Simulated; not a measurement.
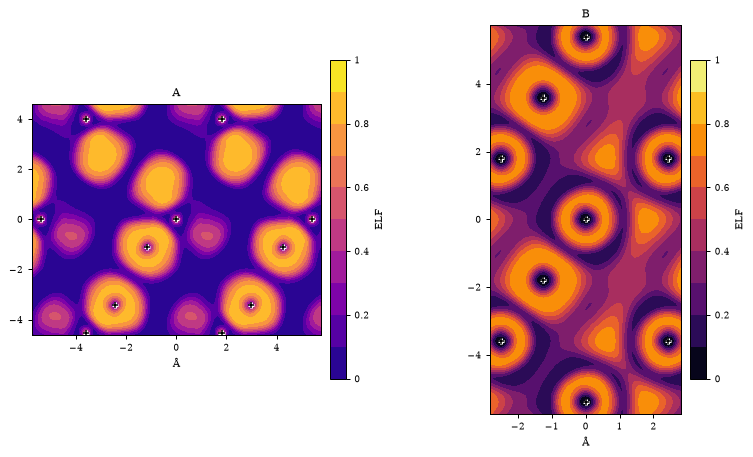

The ELF of 2 systems, each on a plane through atoms (crosses mark nuclei in the plane).

Method: DFT r2SCAN, scalar-relativistic, plane waves, PAW.

System 1: SiO₂, the (110) plane of the conventional cell. Space group P3₂21; a cell that goes back to a database of computed crystals (as listed there, or changed since), not necessarily the ambient phase.

```yaml
crystal:
  lattice:
    - [4.92368, 0.00000, 0.00000]
    - [-2.46184, 4.26403, 0.00000]
    - [0.00000, 0.00000, 5.41774]
  atoms:
    - { symbol: Si, position: [0.00000, 0.46926, 0.33333] }
    - { symbol: Si, position: [0.53074, 0.53074, 0.00000] }
    - { symbol: Si, position: [0.46926, 0.00000, 0.66667] }
    - { symbol: O, position: [0.14484, 0.73164, 0.54823] }
    - { symbol: O, position: [0.58680, 0.85516, 0.88156] }
    - { symbol: O, position: [0.26836, 0.41320, 0.21489] }
    - { symbol: O, position: [0.41320, 0.26836, 0.78511] }
    - { symbol: O, position: [0.85516, 0.58680, 0.11844] }
    - { symbol: O, position: [0.73164, 0.14484, 0.45177] }
```

System 2: Ta₂C, the (110) plane of the conventional cell. Space group P-3m1.

```
Ta C
1.0
     3.11016    0.00000    0.00000
    -1.55508    2.69348    0.00000
     0.00000    0.00000    4.94230
Ta C
2 1
Direct
  0.33333 0.66667 0.25356
  0.66667 0.33333 0.74644
  0.00000 0.00000 0.00000
```

Match each panel to its system.

Answer. Panel A is system 1, SiO₂: the plane holds Si and O. Si–O (1.62 Å): the ELF peaks at about 0.85 between the atoms (a short, strongly polar bond). Panel B is system 2, Ta₂C: the plane holds Ta and C. Ta–C (2.19 Å): the ELF peaks at about 0.75 in the valence shell of C, 0.7 Å from its nucleus, and is about 0.25 at the midpoint.

Wall times: r2SCAN single point (9 atoms), 1.8 min on 2 threads of Intel Xeon Platinum 8488C (Sapphire Rapids); r2SCAN cell relaxation (3 atoms), 2.2 min on one thread of Arm Neoverse V1. Launch command of the longer: `dft run input.yaml --threads 1 --pin off --max-ram 2560MiB --backend cpu --events-out ev --progress --plain --runs-dir out`. The times give a sense of scale, and aren't a controlled comparison. The hosts were shared with other jobs. The program was a development build.
